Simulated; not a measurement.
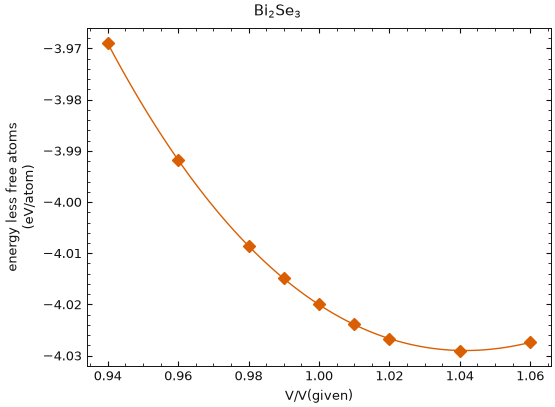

Plotted: energy less free atoms against V/V(given) for Bi₂Se₃, space group R-3m (No. 166).

Cell as given: a = 9.840 Å, b = 9.840 Å, c = 9.840 Å, α = 24.30°, β = 24.30°, γ = 24.30°; 5 atoms.

How it was computed, with an electronic-structure code: periodic Kohn-Sham DFT of a crystal at fixed atoms, scaled to the stated factor times the given cell, energy less spherical unpolarised free atoms. Level: PBE, no spin-orbit coupling.

method all-electron LAPW; relativity scalar; k mesh 6×6×6; occupations Fermi–Dirac; smearing width 0.03 eV; basis error target 0.5 (meV/atom); nucleus Gaussian.

V(given) is 28.38 Å³/atom.

Give the values behind the plot as a table.

```tsv
V/V(given)	energy less free atoms (eV/atom)
0.94	-3.9690
0.96	-3.9918
0.98	-4.0086
0.99	-4.0149
1.00	-4.0200
1.01	-4.0239
1.02	-4.0267
1.04	-4.0290
1.06	-4.0274
```

Note: no spin-orbit coupling on heavy atoms; small gap, it may come from the mesh; the atomic fractions, and in a volume scan the shape, are frozen while scaling, which makes layered, chain and framework solids too stiff.

Cost: 9 timed runs behind this (inputs of 5 atoms) took 36 s to 2.4 min of wall time each (median 56 s), on 2 threads of various Arm Neoverse and Intel Xeon processors. Launch command: `dft run input.yaml --threads 2 --pin off --max-ram 6144MiB --backend cpu --events-out ev --progress --plain --runs-dir out`. The hosts were shared, and the program was a development build.
